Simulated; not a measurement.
Run report: Ba2CaMoO6, molecular dynamics (part 1 of 2)

The run: molecular dynamics of Ba2CaMoO6 (10 atoms in the cell). Method and program: DFT, PBE, plane waves, PAW, no spin polarisation.

The structure derives from an entry of the Crystallography Open Database. Some settings of this run were made unusual or wrong on purpose.

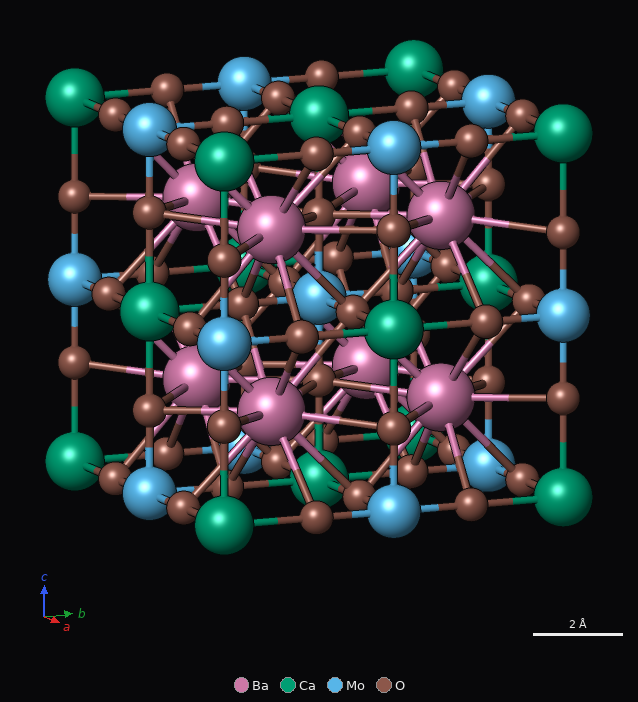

Figure 1. The starting structure (ball-and-stick view of the cell 4 times as large as that of the calculation, set on its symmetry axes, seen slightly off an axis).

### Input file
```yaml
crystal:
  lattice:
    - [0.0, 4.170328, 4.170328]
    - [4.170328, 0.0, 4.170328]
    - [4.170328, 4.170328, 0.0]
  atoms:
    - { symbol: Ba, position: [0.25, 0.25, 0.25] }
    - { symbol: Ba, position: [0.75, 0.75, 0.75] }
    - { symbol: Ca, position: [0.0, 0.0, 0.0] }
    - { symbol: Mo, position: [0.5, 0.5, 0.5] }
    - { symbol: O, position: [0.72814, 0.27186, 0.27186] }
    - { symbol: O, position: [0.27186, 0.72814, 0.27186] }
    - { symbol: O, position: [0.27186, 0.72814, 0.72814] }
    - { symbol: O, position: [0.72814, 0.27186, 0.72814] }
    - { symbol: O, position: [0.27186, 0.27186, 0.72814] }
    - { symbol: O, position: [0.72814, 0.72814, 0.27186] }
kpoints:
  mp_grid: { grid: [3, 2, 4] }
magnetization:
  spin_polarized: false
scf:
  occupations: { method: gaussian, width: 0.1 }
  max_iter: 60
hamiltonian:
  pseudopotentials: { kind: paw }
  xc: pbe
basis:
  ecutwfc: 420
md:
  timestep: 1.0
  n_steps: 8
  ensemble: nvt_nose_hoover
  temperature: 300.0
  initial_velocities: maxwell_boltzmann
  seed: 810304
```

Command:
```bash
dft run input.yaml --threads 2 --pin off --max-ram 2560MiB --backend cpu --events-out ev --progress --plain --runs-dir out
```

### Output
```
Warning: md: disabling space-group detection — thermal motion breaks the input geometry's symmetry, so no spatial operation reduces the k-mesh or symmetrises the density; time reversal is kept, so that k and −k are solved as one point where they differ and the mesh holds both, and exact exchange and, on two spinor components, a DFT+U term hold to it where the run has them: on two components no moment then forms, and a state that bears one, which a typed moment (crystal.atoms[].spin; refused beside efield: under a hybrid functional) reaches, can lie lower, under hf by electronvolts; crystal.symmetry.detect: false (a key that needs symmetry detection or time reversal refuses this as the deck is read) with time_reversal: false beside it drops time reversal too
Engine: dft, aarch64-unknown-linux-gnu
Pseudopotentials: kind: paw
Pseudopotential: Ba, paw, valence charge 10, recommended cutoff 420 eV (normal), Ba.paw
Pseudopotential: Ca, paw, valence charge 10, recommended cutoff 420 eV (normal), Ca.paw
Pseudopotential: Mo, paw, valence charge 14, recommended cutoff 420 eV (normal), Mo.paw
Pseudopotential: O, paw, valence charge 6, recommended cutoff 420 eV (normal), O.paw
Functional definition: PBE
  parameter kappa = 0.804
  parameter beta = 0.06672455060314922
  exchange = pbe_x(kappa = kappa, mu = beta*pi^2/3)
  correlation = pbe_c(beta = beta)
Crystal: 10 atoms, lattice volume = 145.058 Å³
Basis set: ecut = 420 eV, 2741 PW (Γ), exchange–correlation on 80×80×80 points (8 copies of the dense FFT grid, shifted against one another)
Bands: 50, of which v1, the nominal top of the filled ones, is band 40 counted from 1 (39 counted from 0)
Symmetry: 1 space group operations
k-points: 14 of 24 (time reversal used)
Non-local potential: Ba, projectors of the file, l = 0: 3, l = 1: 2, l = 2: 2, l = 3: 2
Non-local potential: Ca, projectors of the file, l = 0: 3, l = 1: 2, l = 2: 2
Non-local potential: Mo, projectors of the file, l = 0: 3, l = 1: 2, l = 2: 2, l = 3: 1
Non-local potential: O, projectors of the file, l = 0: 2, l = 1: 2, l = 2: 1
PAW form: soft (Blöchl's): semilocal exchange-correlation on the pseudo side does not see the compensation charge
PAW one-centre angular grid: Ba, 194 points (default); XC on 64 Gauss nodes
PAW one-centre angular grid: Ca, 110 points (default); XC on 64 Gauss nodes
PAW one-centre angular grid: Mo, 590 points (default); XC on 64 Gauss nodes
PAW one-centre angular grid: O, 110 points (default); XC on 64 Gauss nodes
Initial density: superposition of atomic densities (neutral atoms: chi_scale 0, normalization atom), corrected by the library's trained network
Initial wavefunctions: pseudopotential atomic-orbital guess
Functional: x = pbe(κ = 0.804, μ = 0.2195149727645171), c = pbe(β = 0.06672455060314922)
SCF iter   1: F=—  HF=-22088.520830 eV  |F-HF|=—  |Δ(HF+E_count)|=         —  Δρ=8.56e-4  dr2=4.38e-4  ethr=1.77e-3  ⟨swp⟩=8.0  Hψ=3160  notcnv=0  defer=7
preconditioner: auto → Resta (q_TF=auto, 2.471 Å⁻¹)  ε∞=4.3  [insulator: Δε(μ)=2.248 eV  Ē_g=14.228 eV  σ=0.100 eV  W_gap=1.00  n_scr=26 (ndim 8)  ℏωp=25.8 eV  f_vac=0.000  D(μ)=0.00/eV (n_scr^D=0)  ε∞_Penn≈4.3]
SCF iter   2: F=—  HF=-22088.522957 eV  |F-HF|=—  |Δ(HF+E_count)|=   2.13e-3  Δρ=5.28e-4  dr2=3.77e-4  ethr=5.48e-7  ⟨swp⟩=3.0  Hψ=1859  notcnv=0  defer=9
SCF iter   3: F=—  HF=-22088.523300 eV  |F-HF|=—  |Δ(HF+E_count)|=   3.43e-4  Δρ=2.13e-4  dr2=3.17e-5  ethr=4.71e-7  ⟨swp⟩=2.0  Hψ=1058  notcnv=0  defer=9
SCF iter   4: F=—  HF=-22088.523374 eV  |F-HF|=—  |Δ(HF+E_count)|=   7.35e-5  Δρ=6.40e-5  dr2=7.00e-6  ethr=3.96e-8  ⟨swp⟩=2.0  Hψ=1147  notcnv=0  defer=9
SCF iter   5: F=—  HF=-22088.523377 eV  |F-HF|=—  |Δ(HF+E_count)|=   3.66e-6  Δρ=1.34e-5  dr2=3.01e-7  ethr=8.75e-9  ⟨swp⟩=2.0  Hψ=1033  notcnv=0  defer=9
SCF iter   6: F=-22088.523378 eV  HF=-22088.523378 eV  |F-HF|=1.63e-9  |Δ(HF+E_count)|=   1.33e-7  Δρ=2.74e-6  dr2=1.10e-8  ethr=1.25e-10  ⟨swp⟩=4.6  Hψ=2452  notcnv=0
SCF 1 converged in 6 iterations: F = -22088.523378 eV  dr2 = 1.10e-8
  greatest PAW one-centre occupation: 0.998 electrons in one spin orbital (limit 2), on the Mo atom at site 3 (counted from 0), in its partial waves of l = 0
md step     0: t =     0.00 fs  T =   300.0 K  F+E_penalty+E_count = -22088.52337757 eV  E_kin = 0.349002 eV  conserved = -22088.17437557 eV  (6 SCF iters)
Initial density: handed on by an earlier stage of this run
Initial wavefunctions: those handed on with the density
iter 1 solved again at ethr=9.54e-7 eV; its pass at ethr=3.10e-3 eV (dr2=7.63e-4 eV) is discarded
SCF iter   1: F=—  HF=-22088.526936 eV  |F-HF|=—  |Δ(HF+E_count)|=         —  Δρ=7.47e-4  dr2=7.95e-4  ethr=9.54e-7  ⟨swp⟩=2.1  Hψ=2974  notcnv=0
SCF iter   2: F=—  HF=-22088.526802 eV  |F-HF|=—  |Δ(HF+E_count)|=   1.34e-4  Δρ=3.82e-4  dr2=2.12e-4  ethr=9.54e-7  ⟨swp⟩=1.6  Hψ=709  notcnv=0
SCF iter   3: F=—  HF=-22088.526760 eV  |F-HF|=—  |Δ(HF+E_count)|=   4.23e-5  Δρ=6.31e-5  dr2=8.16e-6  ethr=2.65e-7  ⟨swp⟩=2.3  Hψ=1112  notcnv=0
SCF iter   4: F=—  HF=-22088.526799 eV  |F-HF|=—  |Δ(HF+E_count)|=   3.91e-5  Δρ=1.85e-5  dr2=4.44e-7  ethr=1.02e-8  ⟨swp⟩=2.0  Hψ=1177  notcnv=0
iter 5 did not close the SCF: its close was put off for the readings that it lacked (scf_convergence_deferred on its scf_iter line)
SCF iter   5: F=-22088.526799 eV  HF=-22088.526799 eV  |F-HF|=1.22e-9  |Δ(HF+E_count)|=   2.20e-7  Δρ=4.94e-6  dr2=2.65e-8  ethr=5.55e-10  ⟨swp⟩=2.0  Hψ=1232  notcnv=0
SCF iter   6: F=-22088.526799 eV  HF=-22088.526799 eV  |F-HF|=9.24e-10  |Δ(HF+E_count)|=   7.57e-9  Δρ=1.32e-6  dr2=2.00e-9  ethr=3.31e-11  ⟨swp⟩=3.5  Hψ=2459  notcnv=0
SCF 2 converged in 6 iterations: F = -22088.526799 eV  dr2 = 2.00e-9
md step     1: t =     1.00 fs  T =   302.9 K  F+E_penalty+E_count = -22088.52679934 eV  E_kin = 0.352397 eV  conserved = -22088.17440223 eV  (6 SCF iters)
iter 1 solved again at ethr=9.73e-7 eV; its pass at ethr=3.10e-3 eV (dr2=7.78e-4 eV) is discarded
SCF iter   1: F=—  HF=-22088.529014 eV  |F-HF|=—  |Δ(HF+E_count)|=         —  Δρ=7.55e-4  dr2=8.10e-4  ethr=9.73e-7  ⟨swp⟩=2.0  Hψ=3001  notcnv=0
preconditioner: auto → Resta (q_TF=auto, 2.471 Å⁻¹)  ε∞=4.3  [insulator: Δε(μ)=2.238 eV  Ē_g=14.223 eV  σ=0.100 eV  W_gap=1.00  n_scr=26 (ndim 8)  ℏωp=25.8 eV  f_vac=0.000  D(μ)=0.00/eV (n_scr^D=0)  ε∞_Penn≈4.3]
SCF iter   2: F=—  HF=-22088.528877 eV  |F-HF|=—  |Δ(HF+E_count)|=   1.37e-4  Δρ=3.82e-4  dr2=2.12e-4  ethr=9.73e-7  ⟨swp⟩=1.9  Hψ=841  notcnv=0
SCF iter   3: F=—  HF=-22088.528834 eV  |F-HF|=—  |Δ(HF+E_count)|=   4.23e-5  Δρ=6.67e-5  dr2=8.95e-6  ethr=2.64e-7  ⟨swp⟩=2.1  Hψ=1105  notcnv=0
SCF iter   4: F=—  HF=-22088.528871 eV  |F-HF|=—  |Δ(HF+E_count)|=   3.69e-5  Δρ=1.90e-5  dr2=4.71e-7  ethr=1.12e-8  ⟨swp⟩=2.0  Hψ=1165  notcnv=0
iter 5 did not close the SCF: its close was put off for the readings that it lacked (scf_convergence_deferred on its scf_iter line)
SCF iter   5: F=-22088.528872 eV  HF=-22088.528872 eV  |F-HF|=2.42e-9  |Δ(HF+E_count)|=   2.25e-7  Δρ=5.57e-6  dr2=3.39e-8  ethr=5.88e-10  ⟨swp⟩=2.0  Hψ=1246  notcnv=0
SCF iter   6: F=-22088.528872 eV  HF=-22088.528872 eV  |F-HF|=1.14e-9  |Δ(HF+E_count)|=   8.65e-9  Δρ=1.34e-6  dr2=2.06e-9  ethr=4.24e-11  ⟨swp⟩=3.6  Hψ=2477  notcnv=0
SCF 3 converged in 6 iterations: F = -22088.528872 eV  dr2 = 2.06e-9
md step     2: t =     2.00 fs  T =   304.7 K  F+E_penalty+E_count = -22088.52887163 eV  E_kin = 0.354442 eV  conserved = -22088.17442926 eV  (6 SCF iters)
iter 1 solved again at ethr=9.83e-7 eV; its pass at ethr=3.10e-3 eV (dr2=7.87e-4 eV) is discarded
SCF iter   1: F=—  HF=-22088.529307 eV  |F-HF|=—  |Δ(HF+E_count)|=         —  Δρ=7.61e-4  dr2=8.17e-4  ethr=9.83e-7  ⟨swp⟩=2.0  Hψ=3004  notcnv=0
preconditioner: auto → Resta (q_TF=auto, 2.471 Å⁻¹)  ε∞=4.3  [insulator: Δε(μ)=2.225 eV  Ē_g=14.218 eV  σ=0.100 eV  W_gap=1.00  n_scr=26 (ndim 8)  ℏωp=25.8 eV  f_vac=0.000  D(μ)=0.00/eV (n_scr^D=0)  ε∞_Penn≈4.3]
SCF iter   2: F=—  HF=-22088.529168 eV  |F-HF|=—  |Δ(HF+E_count)|=   1.38e-4  Δρ=3.80e-4  dr2=2.08e-4  ethr=9.83e-7  ⟨swp⟩=2.2  Hψ=1037  notcnv=0
SCF iter   3: F=—  HF=-22088.529129 eV  |F-HF|=—  |Δ(HF+E_count)|=   3.95e-5  Δρ=7.14e-5  dr2=1.00e-5  ethr=2.59e-7  ⟨swp⟩=2.1  Hψ=1099  notcnv=0
SCF iter   4: F=—  HF=-22088.529166 eV  |F-HF|=—  |Δ(HF+E_count)|=   3.75e-5  Δρ=1.95e-5  dr2=4.94e-7  ethr=1.25e-8  ⟨swp⟩=2.1  Hψ=1158  notcnv=0
iter 5 did not close the SCF: its close was put off for the readings that it lacked (scf_convergence_deferred on its scf_iter line)
SCF iter   5: F=-22088.529167 eV  HF=-22088.529167 eV  |F-HF|=2.04e-10  |Δ(HF+E_count)|=   2.31e-7  Δρ=5.95e-6  dr2=3.92e-8  ethr=6.18e-10  ⟨swp⟩=2.0  Hψ=1246  notcnv=0
SCF iter   6: F=-22088.529167 eV  HF=-22088.529167 eV  |F-HF|=1.19e-9  |Δ(HF+E_count)|=   1.17e-8  Δρ=1.32e-6  dr2=2.01e-9  ethr=4.91e-11  ⟨swp⟩=3.7  Hψ=2497  notcnv=0
SCF 4 converged in 6 iterations: F = -22088.529167 eV  dr2 = 2.01e-9
md step     3: t =     3.00 fs  T =   304.9 K  F+E_penalty+E_count = -22088.52916656 eV  E_kin = 0.354710 eV  conserved = -22088.17445363 eV  (6 SCF iters)
iter 1 solved again at ethr=9.82e-7 eV; its pass at ethr=3.10e-3 eV (dr2=7.86e-4 eV) is discarded
SCF iter   1: F=—  HF=-22088.527444 eV  |F-HF|=—  |Δ(HF+E_count)|=         —  Δρ=7.65e-4  dr2=8.16e-4  ethr=9.82e-7  ⟨swp⟩=2.0  Hψ=2974  notcnv=0
preconditioner: auto → Resta (q_TF=auto, 2.471 Å⁻¹)  ε∞=4.3  [insulator: Δε(μ)=2.210 eV  Ē_g=14.211 eV  σ=0.100 eV  W_gap=1.00  n_scr=26 (ndim 8)  ℏωp=25.8 eV  f_vac=0.000  D(μ)=0.00/eV (n_scr^D=0)  ε∞_Penn≈4.3]
SCF iter   2: F=—  HF=-22088.527303 eV  |F-HF|=—  |Δ(HF+E_count)|=   1.41e-4  Δρ=3.76e-4  dr2=2.01e-4  ethr=9.82e-7  ⟨swp⟩=2.3  Hψ=1125  notcnv=0
SCF iter   3: F=—  HF=-22088.527264 eV  |F-HF|=—  |Δ(HF+E_count)|=   3.89e-5  Δρ=7.55e-5  dr2=1.09e-5  ethr=2.52e-7  ⟨swp⟩=2.1  Hψ=1078  notcnv=0
SCF iter   4: F=—  HF=-22088.527298 eV  |F-HF|=—  |Δ(HF+E_count)|=   3.39e-5  Δρ=1.99e-5  dr2=5.00e-7  ethr=1.37e-8  ⟨swp⟩=2.0  Hψ=1157  notcnv=0
iter 5 did not close the SCF: its close was put off for the readings that it lacked (scf_convergence_deferred on its scf_iter line)
SCF iter   5: F=-22088.527298 eV  HF=-22088.527298 eV  |F-HF|=2.85e-9  |Δ(HF+E_count)|=   2.34e-7  Δρ=5.95e-6  dr2=4.01e-8  ethr=6.24e-10  ⟨swp⟩=2.0  Hψ=1239  notcnv=0
SCF iter   6: F=-22088.527298 eV  HF=-22088.527298 eV  |F-HF|=1.11e-9  |Δ(HF+E_count)|=   1.40e-8  Δρ=1.29e-6  dr2=1.94e-9  ethr=5.01e-11  ⟨swp⟩=3.7  Hψ=2470  notcnv=0
SCF 5 converged in 6 iterations: F = -22088.527298 eV  dr2 = 1.94e-9
md step     4: t =     4.00 fs  T =   303.3 K  F+E_penalty+E_count = -22088.52729837 eV  E_kin = 0.352821 eV  conserved = -22088.17447233 eV  (6 SCF iters)
iter 1 solved again at ethr=9.69e-7 eV; its pass at ethr=3.10e-3 eV (dr2=7.75e-4 eV) is discarded
SCF iter   1: F=—  HF=-22088.523108 eV  |F-HF|=—  |Δ(HF+E_count)|=         —  Δρ=7.64e-4  dr2=8.05e-4  ethr=9.69e-7  ⟨swp⟩=2.0  Hψ=2992  notcnv=0
preconditioner: auto → Resta (q_TF=auto, 2.471 Å⁻¹)  ε∞=4.3  [insulator: Δε(μ)=2.194 eV  Ē_g=14.204 eV  σ=0.100 eV  W_gap=1.00  n_scr=26 (ndim 8)  ℏωp=25.8 eV  f_vac=0.000  D(μ)=0.00/eV (n_scr^D=0)  ε∞_Penn≈4.3]
SCF iter   2: F=—  HF=-22088.522969 eV  |F-HF|=—  |Δ(HF+E_count)|=   1.40e-4  Δρ=3.71e-4  dr2=1.93e-4  ethr=9.69e-7  ⟨swp⟩=2.4  Hψ=1157  notcnv=0
SCF iter   3: F=—  HF=-22088.522934 eV  |F-HF|=—  |Δ(HF+E_count)|=   3.42e-5  Δρ=7.72e-5  dr2=1.10e-5  ethr=2.42e-7  ⟨swp⟩=2.4  Hψ=1090  notcnv=0
SCF iter   4: F=—  HF=-22088.522971 eV  |F-HF|=—  |Δ(HF+E_count)|=   3.63e-5  Δρ=1.95e-5  dr2=4.88e-7  ethr=1.38e-8  ⟨swp⟩=2.0  Hψ=1157  notcnv=0
iter 5 did not close the SCF: its close was put off for the readings that it lacked (scf_convergence_deferred on its scf_iter line)
SCF iter   5: F=-22088.522971 eV  HF=-22088.522971 eV  |F-HF|=4.12e-9  |Δ(HF+E_count)|=   2.28e-7  Δρ=5.93e-6  dr2=3.95e-8  ethr=6.09e-10  ⟨swp⟩=2.0  Hψ=1239  notcnv=0
SCF iter   6: F=-22088.522971 eV  HF=-22088.522971 eV  |F-HF|=1.02e-9  |Δ(HF+E_count)|=   1.48e-8  Δρ=1.27e-6  dr2=1.85e-9  ethr=4.93e-11  ⟨swp⟩=3.6  Hψ=2455  notcnv=0
SCF 6 converged in 6 iterations: F = -22088.522971 eV  dr2 = 1.85e-9
md step     5: t =     5.00 fs  T =   299.6 K  F+E_penalty+E_count = -22088.52297097 eV  E_kin = 0.348479 eV  conserved = -22088.17448278 eV  (6 SCF iters)
iter 1 solved again at ethr=9.42e-7 eV; its pass at ethr=3.10e-3 eV (dr2=7.54e-4 eV) is discarded
SCF iter   1: F=—  HF=-22088.516156 eV  |F-HF|=—  |Δ(HF+E_count)|=         —  Δρ=7.60e-4  dr2=7.83e-4  ethr=9.42e-7  ⟨swp⟩=2.0  Hψ=2990  notcnv=0
preconditioner: auto → Resta (q_TF=auto, 2.471 Å⁻¹)  ε∞=4.3  [insulator: Δε(μ)=2.176 eV  Ē_g=14.195 eV  σ=0.100 eV  W_gap=1.00  n_scr=26 (ndim 8)  ℏωp=25.8 eV  f_vac=0.000  D(μ)=0.00/eV (n_scr^D=0)  ε∞_Penn≈4.3]
SCF iter   2: F=—  HF=-22088.516023 eV  |F-HF|=—  |Δ(HF+E_count)|=   1.33e-4  Δρ=3.64e-4  dr2=1.83e-4  ethr=9.42e-7  ⟨swp⟩=2.5  Hψ=1159  notcnv=0
SCF iter   3: F=—  HF=-22088.515991 eV  |F-HF|=—  |Δ(HF+E_count)|=   3.25e-5  Δρ=7.85e-5  dr2=1.10e-5  ethr=2.29e-7  ⟨swp⟩=2.4  Hψ=1086  notcnv=0
SCF iter   4: F=—  HF=-22088.516019 eV  |F-HF|=—  |Δ(HF+E_count)|=   2.86e-5  Δρ=1.91e-5  dr2=4.63e-7  ethr=1.38e-8  ⟨swp⟩=2.0  Hψ=1144  notcnv=0
iter 5 did not close the SCF: its close was put off for the readings that it lacked (scf_convergence_deferred on its scf_iter line)
SCF iter   5: F=-22088.516019 eV  HF=-22088.516019 eV  |F-HF|=5.29e-9  |Δ(HF+E_count)|=   2.23e-7  Δρ=5.77e-6  dr2=3.72e-8  ethr=5.78e-10  ⟨swp⟩=2.0  Hψ=1238  notcnv=0
SCF iter   6: F=-22088.516019 eV  HF=-22088.516019 eV  |F-HF|=9.35e-10  |Δ(HF+E_count)|=   1.51e-8  Δρ=1.21e-6  dr2=1.70e-9  ethr=4.65e-11  ⟨swp⟩=3.6  Hψ=2354  notcnv=0
SCF 7 converged in 6 iterations: F = -22088.516019 eV  dr2 = 1.70e-9
```

Run time: the run behind this (10 atoms in its input) took 44 s (wall time) on 2 threads of Arm Neoverse V1. The host was shared, so the time is rough. The program was a development build.
